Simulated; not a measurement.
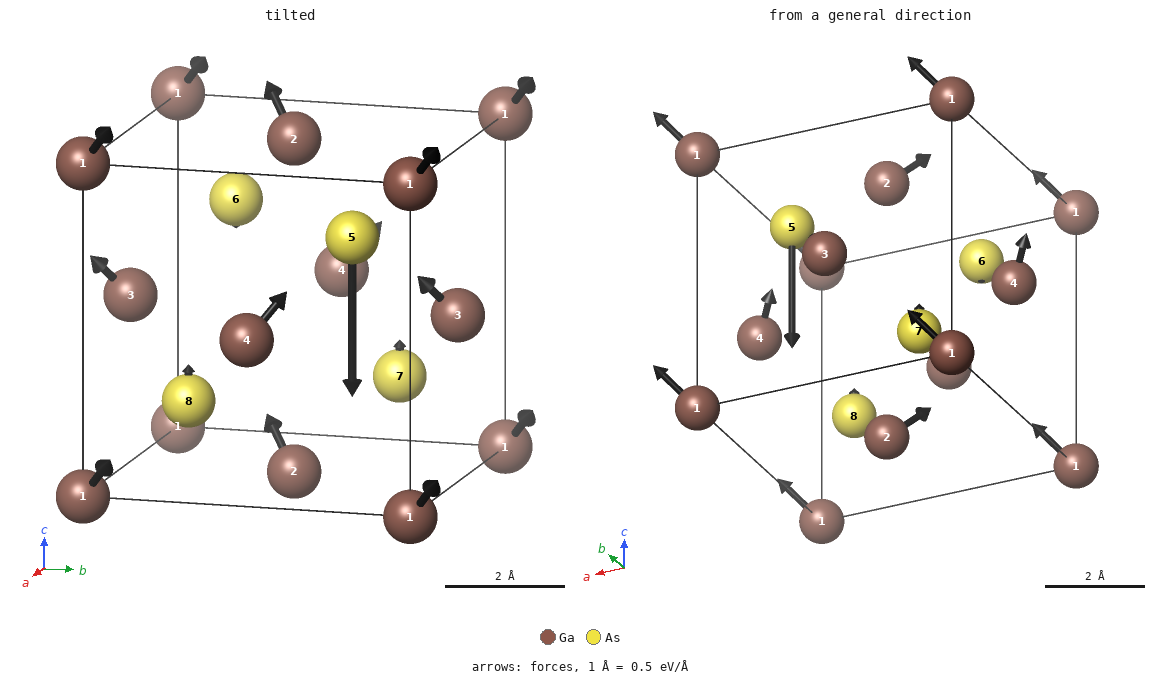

An orthographic spheres-only view of the structure, slightly off an axis and from a general direction. One simulation cell is framed, with atoms on its boundary repeated. The arrows are the computed forces on the atoms.

System: GaAs. Run with an electronic-structure code, DFT PBE, scalar-relativistic, plane waves, PAW and these settings: a basis cut at 420 eV, a 6×6×6 grid in reciprocal space, Gaussian smearing of 0.03 eV, no spin polarisation.

### Do the forces show a relaxed structure?

No. The atoms still feel forces of up to about 1.2 eV/Å, far above a usual threshold of 0.01 to 0.03 eV/Å.

### Which atom carries the strongest force?

As5, about 1.2 eV/Å.

Origin of the cell: a structure as deposited in the Crystallography Open Database. The cell was then strained or its atoms displaced on purpose. It was run through an electronic-structure code as a DFT input.

The PBE single point behind this (8 atoms in its input) took 39 s of wall time on one thread of Intel Xeon Platinum 8375C (Ice Lake), with a peak memory of 0.77 GiB. The host was shared, and the program was a development build.
